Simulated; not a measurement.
## SrTiO₃: a failed or faulty run and its cure

System: SrTiO₃ (P4/mmm, 5 atoms in the cell).
Method of run A: DFT, PBE, plane waves, PAW, Ueff = 4 eV on Ti d, no spin polarisation.

The structure derives from a Materials Project entry. Some settings of this run were made unusual or wrong on purpose. Text and figures count atoms from 1; the logs count them from 0 in places.

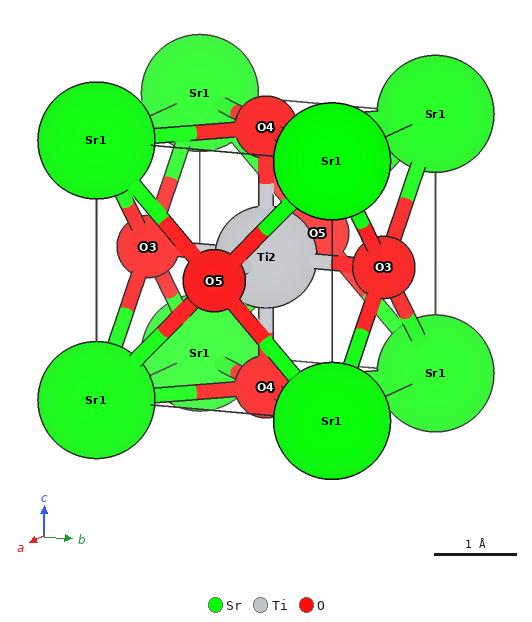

**Figure 1.** The structure as given in the input (ball-and-stick view of the cell of the calculation, seen slightly off an axis; atoms are numbered from 1 in the order of the input).

**The input, run A**
```yaml
crystal:
  lattice:
    - [3.15770386, 0.0, 0.0]
    - [0.0, 3.15770386, 0.0]
    - [0.0, 0.0, 3.25243497]
  atoms:
    - { symbol: Sr, position: [0.0, 0.0, 0.0] }
    - { symbol: Ti, position: [0.5, 0.5, 0.5] }
    - { symbol: O, position: [0.5, 0.0, 0.5] }
    - { symbol: O, position: [0.5, 0.5, 0.0] }
    - { symbol: O, position: [0.0, 0.5, 0.5] }
basis:
  ecutwfc: 420
kpoints:
  mp_grid: { grid: [8, 8, 8] }
hamiltonian:
  xc: pbe
  hubbard: { sites: [{ species: Ti, l: d, u_eff: 4.0 }] }
scf:
  occupations: { method: gaussian, width: 0.02 }
  max_iter: 100
output:
  forces: true
  eigenvalues: true
  stress: true
```

Launched with:
```bash
dft run input.yaml --threads 1 --pin off --max-ram 2560MiB --backend cpu --events-out ev --progress --plain --runs-dir out
```

Hardware: 1 thread of Arm Neoverse V2, 24 GiB of memory available, shared host.

**Output, shortened to warnings, some set-up lines, iterations and results (run A)**
```
Basis set: ecut = 420 eV, 627 PW (Γ), exchange–correlation on 48×48×48 points (8 copies of the dense FFT grid, shifted against one another)
Symmetry: 16 space group operations
k-points: 75 of 512
Initial density: superposition of atomic densities (chi_scale 0.1, normalization cell, long waves kept (reshape's long-wave potential 0.00 eV rms))
[...]
SCF iter   1: F=—  HF=-7730.438638 eV  |F-HF|=—  |Δ(HF+E_count)|=         —  Δρ=1.67e-1  dr2=5.63e0  ethr=3.10e-3  ⟨swp⟩=6.6  Hψ=9511  notcnv=0
SCF iter   2: F=—  HF=-7729.021267 eV  |F-HF|=—  |Δ(HF+E_count)|=    1.42e0  Δρ=5.37e-2  dr2=4.69e-1  ethr=3.10e-3  ⟨swp⟩=3.0  Hψ=4104  notcnv=0  defer=75
SCF iter   3: F=—  HF=-7729.056657 eV  |F-HF|=—  |Δ(HF+E_count)|=   3.54e-2  Δρ=2.36e-2  dr2=9.00e-2  ethr=1.17e-3  ⟨swp⟩=3.3  Hψ=3561  notcnv=0  defer=75
SCF iter   4: F=—  HF=-7729.080244 eV  |F-HF|=—  |Δ(HF+E_count)|=   2.36e-2  Δρ=4.80e-3  dr2=3.39e-3  ethr=2.25e-4  ⟨swp⟩=2.0  Hψ=3468  notcnv=0  defer=75
SCF iter   5: F=—  HF=-7729.082395 eV  |F-HF|=—  |Δ(HF+E_count)|=   2.15e-3  Δρ=1.22e-3  dr2=2.71e-4  ethr=8.47e-6  ⟨swp⟩=2.3  Hψ=3478  notcnv=0  defer=75
SCF iter   6: F=—  HF=-7729.082522 eV  |F-HF|=—  |Δ(HF+E_count)|=   1.27e-4  Δρ=1.47e-4  dr2=4.33e-6  ethr=6.78e-7  ⟨swp⟩=2.0  Hψ=3284  notcnv=0  defer=75
SCF iter   7: F=—  HF=-7729.082521 eV  |F-HF|=—  |Δ(HF+E_count)|=   1.46e-6  Δρ=6.41e-5  dr2=9.26e-7  ethr=1.08e-8  ⟨swp⟩=2.1  Hψ=3261  notcnv=0  defer=74
SCF iter   8: F=—  HF=-7729.082520 eV  |F-HF|=—  |Δ(HF+E_count)|=   8.48e-8  Δρ=2.53e-5  dr2=1.36e-7  ethr=2.32e-9  ⟨swp⟩=2.2  Hψ=2929  notcnv=0  defer=74
SCF iter   9: F=-7729.082520 eV  HF=-7729.082520 eV  |F-HF|=3.98e-10  |Δ(HF+E_count)|=   7.30e-9  Δρ=3.98e-6  dr2=3.05e-9  ethr=2.50e-10  ⟨swp⟩=11.5  Hψ=9024  notcnv=0
SCF 1 converged in 9 iterations: F = -7729.082520 eV  dr2 = 3.05e-9
SCF converged after 9 iterations
Free energy (F): -7729.082520 eV
Harris-Foulkes:  -7729.082520 eV  (|F-HF|=3.98e-10)
Internal energy: -7729.082520 eV  (E = F + TS)
E sigma→0 (E₀):  -7729.082520 eV
Fermi energy:    23.747873 eV
--- Per-component energies (eV) ---
  E_band       = 248.283948
  E_kinetic    = 1164.216722
  E_local      = -1599.355672  (includes V_loc(G=0)·N_el)
  E_nonlocal   = 365.514973
  E_hartree    = 628.827826
  E_xc         = -521.193347
  E_vxc        = -605.898224  (∫ρ·V_xc dr)
  E_hubbard    = 3.900391  (on-site DFT+U / exact-exchange correction)
  E_vhub       = 2.231385  (the Hubbard potential's part of the band-sum identity)
  E_paw        = -4231.192725  (= ΣΔE_a)
  E_vpaw       = -336.089548  (= ΣTr[D̂ρ^β])
  E_aug_tail   = 0.008062  (compensation charges beyond the density's cutoff)
  E_ewald      = -3539.808750
  E_smearing   = -0.000000  (= −TS)
  E_closure    = 0.000000  (closes the sum)
  Σ components = -7729.082520   (vs F -7729.082520, Δ=0.00e0)
--- Forces (eV/Å), atoms counted from 1 ---
  atom   1  Sr    -0.00000000     0.00000000     0.00000000
  atom   2  Ti     0.00000000    -0.00000000    -0.00000000
  atom   3  O      0.00000000    -0.00000000    -0.00000000
  atom   4  O     -0.00000000    -0.00000000    -0.00000000
  atom   5  O      0.00000000     0.00000000     0.00000000
  max |Σ_I F_I| component: 5.13e-29 eV/Å
--- Stress (GPa, compression-positive) ---
      438.932575       0.000000       0.000000
        0.000000     438.932575       0.000000
        0.000000       0.000000     382.979691
  P = ⅓ Tr σ = 420.2816 GPa (4202.816 kbar)
Occupation matrices written to [file]
```

Q: What should be changed in this input?

A: A setting was made wrong on purpose: a lattice far too small (`crystal.lattice`). The atoms are squeezed together and the pressure is enormous. The run converged all the same; its numbers are those of the faulty input and shouldn't be used.

A run of the same system that converges differs from this input as follows (lines with − go, lines with + come):
```diff
-    - [3.15770386, 0.0, 0.0]
-    - [0.0, 3.15770386, 0.0]
-    - [0.0, 0.0, 3.25243497]
+    - [3.9471298193, 0.0, 0.0]
+    - [0.0, 3.9471298193, 0.0]
+    - [0.0, 0.0, 3.9471298193]
-  max_iter: 100
```

**Output, shortened to warnings, some set-up lines, iterations and results (run B)**
```
Basis set: ecut = 420 eV, 1213 PW (Γ), exchange–correlation on 54×54×54 points (8 copies of the dense FFT grid, shifted against one another)
Symmetry: 48 space group operations
k-points: 35 of 512
Initial density: superposition of atomic densities (chi_scale 0.1, normalization cell, long waves kept (reshape's long-wave potential 0.00 eV rms))
[...]
SCF iter   1: F=—  HF=-7751.504599 eV  |F-HF|=—  |Δ(HF+E_count)|=         —  Δρ=6.15e-2  dr2=2.85e0  ethr=3.10e-3  ⟨swp⟩=7.6  Hψ=4745  notcnv=0
SCF iter   2: F=—  HF=-7751.042295 eV  |F-HF|=—  |Δ(HF+E_count)|=   4.62e-1  Δρ=3.48e-2  dr2=5.34e-1  ethr=3.10e-3  ⟨swp⟩=2.9  Hψ=2002  notcnv=0  defer=35
SCF iter   3: F=—  HF=-7750.999391 eV  |F-HF|=—  |Δ(HF+E_count)|=   4.29e-2  Δρ=1.55e-2  dr2=1.58e-1  ethr=1.34e-3  ⟨swp⟩=2.3  Hψ=1380  notcnv=0  defer=35
SCF iter   4: F=—  HF=-7751.009015 eV  |F-HF|=—  |Δ(HF+E_count)|=   9.62e-3  Δρ=5.80e-3  dr2=1.43e-2  ethr=3.96e-4  ⟨swp⟩=2.4  Hψ=1588  notcnv=0  defer=35
SCF iter   5: F=—  HF=-7751.013231 eV  |F-HF|=—  |Δ(HF+E_count)|=   4.22e-3  Δρ=1.48e-3  dr2=1.12e-3  ethr=3.57e-5  ⟨swp⟩=2.2  Hψ=1422  notcnv=0  defer=35
SCF iter   6: F=—  HF=-7751.013769 eV  |F-HF|=—  |Δ(HF+E_count)|=   5.38e-4  Δρ=3.12e-4  dr2=5.51e-5  ethr=2.79e-6  ⟨swp⟩=2.1  Hψ=1202  notcnv=0  defer=35
SCF iter   7: F=—  HF=-7751.013813 eV  |F-HF|=—  |Δ(HF+E_count)|=   4.34e-5  Δρ=8.03e-5  dr2=5.70e-6  ethr=1.38e-7  ⟨swp⟩=2.0  Hψ=1386  notcnv=0  defer=35
SCF iter   8: F=—  HF=-7751.013814 eV  |F-HF|=—  |Δ(HF+E_count)|=   1.38e-6  Δρ=3.06e-5  dr2=7.19e-7  ethr=1.43e-8  ⟨swp⟩=2.7  Hψ=1624  notcnv=0  defer=35
SCF iter   9: F=-7751.013814 eV  HF=-7751.013814 eV  |F-HF|=2.72e-8  |Δ(HF+E_count)|=   5.79e-8  Δρ=8.05e-6  dr2=4.43e-8  ethr=2.50e-10  ⟨swp⟩=11.2  Hψ=4164  notcnv=0
SCF 1 converged in 9 iterations: F = -7751.013814 eV  dr2 = 4.43e-8
SCF converged after 9 iterations
Free energy (F): -7751.013814 eV
Harris-Foulkes:  -7751.013814 eV  (|F-HF|=2.72e-8)
Internal energy: -7751.013814 eV  (E = F + TS)
E sigma→0 (E₀):  -7751.013814 eV
Fermi energy:    10.873480 eV
--- Per-component energies (eV) ---
  E_band       = -225.083339
  E_kinetic    = 1044.886989
  E_local      = -2418.626015  (includes V_loc(G=0)·N_el)
  E_nonlocal   = 346.319113
  E_hartree    = 842.086251
  E_xc         = -496.071894
  E_vxc        = -571.661982  (∫ρ·V_xc dr)
  E_hubbard    = 3.359331  (on-site DFT+U / exact-exchange correction)
  E_vhub       = 2.323652  (the Hubbard potential's part of the band-sum identity)
  E_paw        = -4212.533239  (= ΣΔE_a)
  E_vpaw       = -312.508366  (= ΣTr[D̂ρ^β])
  E_aug_tail   = 0.007482  (compensation charges beyond the density's cutoff)
  E_ewald      = -2860.441832
  E_smearing   = -0.000000  (= −TS)
  E_closure    = 0.000000  (closes the sum)
  Σ components = -7751.013814   (vs F -7751.013814, Δ=0.00e0)
--- Forces (eV/Å), atoms counted from 1 ---
  atom   1  Sr    -0.00000000     0.00000000     0.00000000
  atom   2  Ti     0.00000000     0.00000000     0.00000000
  atom   3  O     -0.00000000    -0.00000000    -0.00000000
  atom   4  O      0.00000000     0.00000000    -0.00000000
  atom   5  O      0.00000000    -0.00000000    -0.00000000
  max |Σ_I F_I| component: 7.02e-29 eV/Å
--- Stress (GPa, compression-positive) ---
        0.008550       0.000000       0.000000
        0.000000       0.008550      -0.000000
        0.000000       0.000000       0.008550
  P = ⅓ Tr σ = 0.0085 GPa (0.085 kbar)
Occupation matrices written to [file]
```

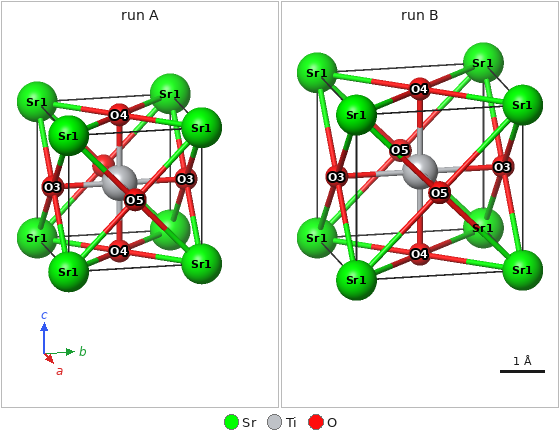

**Figure 2.** The two input geometries at one scale (ball-and-stick view of the cell of the calculation, seen slightly off an axis). The atoms keep their places relative to the cell (all moves are under 0.005 Å). The volume changes by +89.6 %, with a = b 3.158 → 3.947 Å (+25.0 %), c 3.252 → 3.947 Å (+21.4 %). Among the contacts that change: O–Sr 2.233 → 2.791 Å, O–Sr 2.267 → 2.791 Å, O–Ti 1.579 → 1.974 Å, O–Ti 1.626 → 1.974 Å.

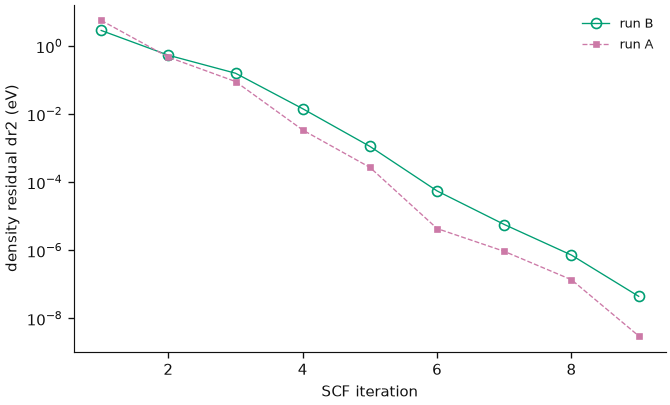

**Figure 3.** Convergence of the two runs: density residual dr2 against the SCF iteration. Run B takes 9 iterations in all, and run A takes 9.

**The two runs side by side**

| quantity | run A | run B |
| --- | --- | --- |
| outcome | converged | converged |
| free energy per atom (eV) | −1545.8165 | −1550.2028 |
| gap on the mesh (eV) | 1.49 | 2.30 |
| pressure (GPa) | 420.28 | 0.01 |
| volume per atom (Å³) | 6.49 | 12.30 |
| largest force (eV/Å) | 0.000 | 0.000 |
| SCF iterations | 9 | 9 |
| irreducible k-points | 75 | 35 |
| plane waves at Γ | 627 | 1213 |
| wall time (shared host) | 6.5 s | 4.9 s |

With the same functional and potentials, run B lies 4386.3 meV per atom lower. The gap on the mesh goes from 1.49 to 2.30 eV. The pressure goes from 420.28 to 0.01 GPa. The volume per atom goes from 6.49 to 12.30 Å³. The number of SCF iterations is the same. The irreducible k-points go from 75 to 35. The plane waves at Γ go from 627 to 1213.
